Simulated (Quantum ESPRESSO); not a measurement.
## A series of single points on GaP

System: GaP (F-43m, 2 atoms in the cell).
Method: Kohn-Sham DFT of a periodic cell, BP86, spin-orbit coupling, PseudoDojo 0.4 FR PBE standard, no spin polarisation (Quantum ESPRESSO 7.5).

The 7 runs differ only in the geometry, by an even scaling of the cell at fixed fractional positions. The structure derives from an entry of the Crystallography Open Database.

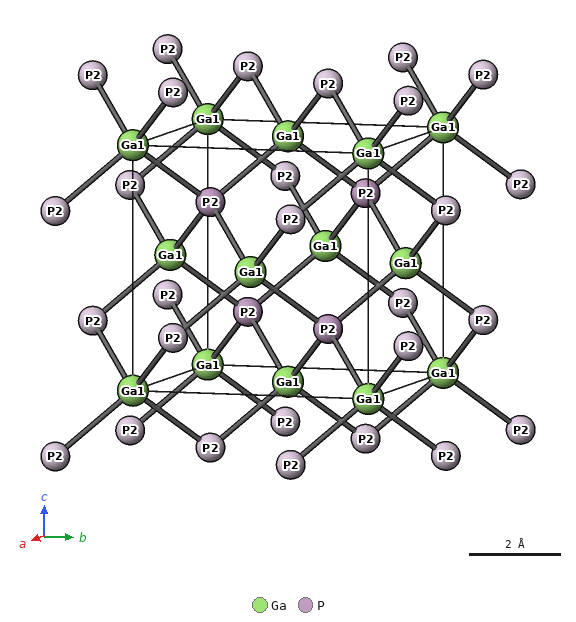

Figure 1. The structure of run 4 (ball-and-stick view of the cell 4 times as large as that of the calculation, set on its symmetry axes, seen slightly off an axis; neighbours outside the cell are drawn fainter; atoms are numbered from 1 in the order of the input).

### Input of run 4
```
&CONTROL
  calculation = 'scf'
  prefix = 'pwscf'
  outdir = './tmp'
  pseudo_dir = './pseudo'
  tprnfor = .true.
  tstress = .true.
  disk_io = 'nowf'
/
&SYSTEM
  ibrav = 0
  nat = 2
  ntyp = 2
  ecutwfc = 80
  nbnd = 30
  input_dft = 'bp'
  occupations = 'fixed'
  noncolin = .true.
  lspinorb = .true.
/
&ELECTRONS
  conv_thr = 4d-10
  electron_maxstep = 120
  mixing_beta = 0.5
/
ATOMIC_SPECIES
Ga    69.7230 Ga.upf
P     30.9738 P.upf
CELL_PARAMETERS angstrom
   0.0000000000    2.7252500000    2.7252500000
   2.7252500000    0.0000000000    2.7252500000
   2.7252500000    2.7252500000    0.0000000000
ATOMIC_POSITIONS crystal
Ga     0.0000000000    0.0000000000    0.0000000000
P      0.7500000000    0.7500000000    0.7500000000
K_POINTS automatic
6 6 6 0 0 0
```

Command:
```bash
OMP_NUM_THREADS=1 pw.x -in pw.in > pw.out
```

Run 6 differs from it as follows:
```diff
-   0.0000000000    2.7252500000    2.7252500000
-   2.7252500000    0.0000000000    2.7252500000
-   2.7252500000    2.7252500000    0.0000000000
+   0.0000000000    2.7611126653    2.7611126653
+   2.7611126653    0.0000000000    2.7611126653
+   2.7611126653    2.7611126653    0.0000000000
```

### Results, with one run withheld

```tsv
run	volume per atom (Å³)	free energy per atom, from the lowest run given (meV)	pressure (GPa)	gap on the mesh (eV)
1	19.026	53.92	9.52	1.51
2	19.431	32.72	7.19	1.56
3	19.836	17.09	5.10	1.60
4	20.240	6.48	3.22	1.62
5	20.645	0.40	1.53	1.56
6	21.050	?	?	?
7	21.455	0.00	−1.35	1.26
```

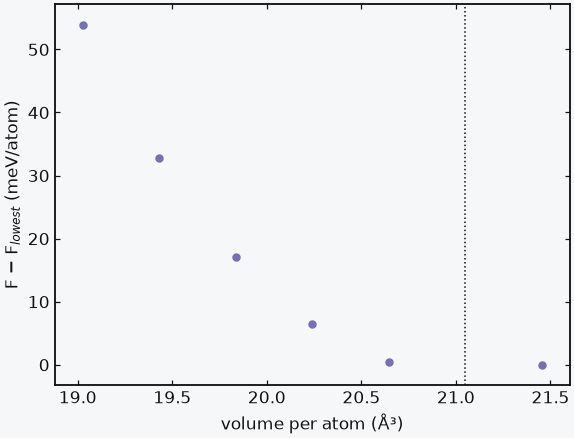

Figure 2. Free energy per atom of the runs given; the dotted line marks run 6.

Estimate the energy of run 6 from the others.

A cubic polynomial in V^(−2/3) (the Birch–Murnaghan form), fitted to the 6 runs given, misses them by at most 0.01 meV per atom. With x = V^(−2/3) − 0.13536 Å⁻², it reads F = 10.124 + 5552.7 x + 6.5904e+05 x² + 9.3018e+05 x³ (meV per atom). At run 6 it gives −1.64 meV per atom, and the run itself gives −1.63. The slope of the fit gives a pressure −dF/dV of 0.05 GPa there, and the run prints 0.01 GPa. The fit has its minimum at 21.064 Å³ per atom, where V d²F/dV² gives 75.2 GPa: the bulk modulus at this level, since symmetry fixes the shape and the positions. The gap on the mesh lies between 1.26 eV (run 7) and 1.62 eV (run 4); run 6 has 1.42 eV. These are gaps of this functional on this mesh, which can miss the band edges; they aren't the measured gap.

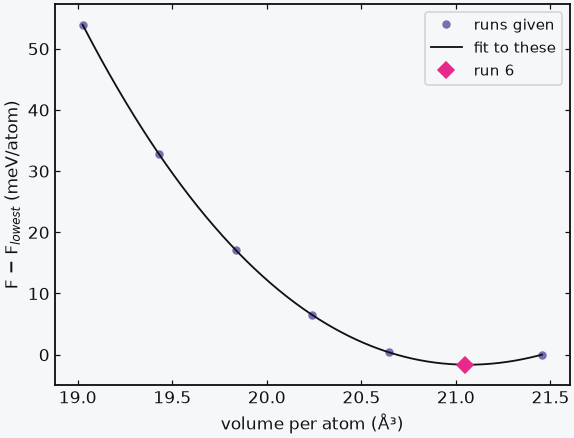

Figure 3. The fit and the withheld run.

### Some lines of the output (run 6)
```
[...]
     unit-cell volume          =     284.1051 (a.u.)^3
     total energy              =    -167.04342726 Ry
     total energy              =    -167.05546475 Ry
     total energy              =    -167.05575201 Ry
     total energy              =    -167.05579337 Ry
     total energy              =    -167.05579672 Ry
     total energy              =    -167.05579697 Ry
     total energy              =    -167.05579699 Ry
     total energy              =    -167.05579700 Ry
     highest occupied, lowest unoccupied level (ev):     7.0864    8.5016
!    total energy              =    -167.05579700 Ry
     The total energy is the sum of the following terms:
     Computing stress (Cartesian axis) and pressure
          total   stress  (Ry/bohr**3)                   (kbar)     P=        0.13
```

Notes: The record of the run, not the program, notes: potentials made for another functional. Points of doubt noted for this run: potentials made for another functional.

Cost: 7 timed runs behind this (BP86 single point with spin-orbit coupling; inputs of 2 atoms) needed 56 to 59 s of wall time each (median 57 s), on one thread of Arm Neoverse V2. The hosts were shared with other jobs.
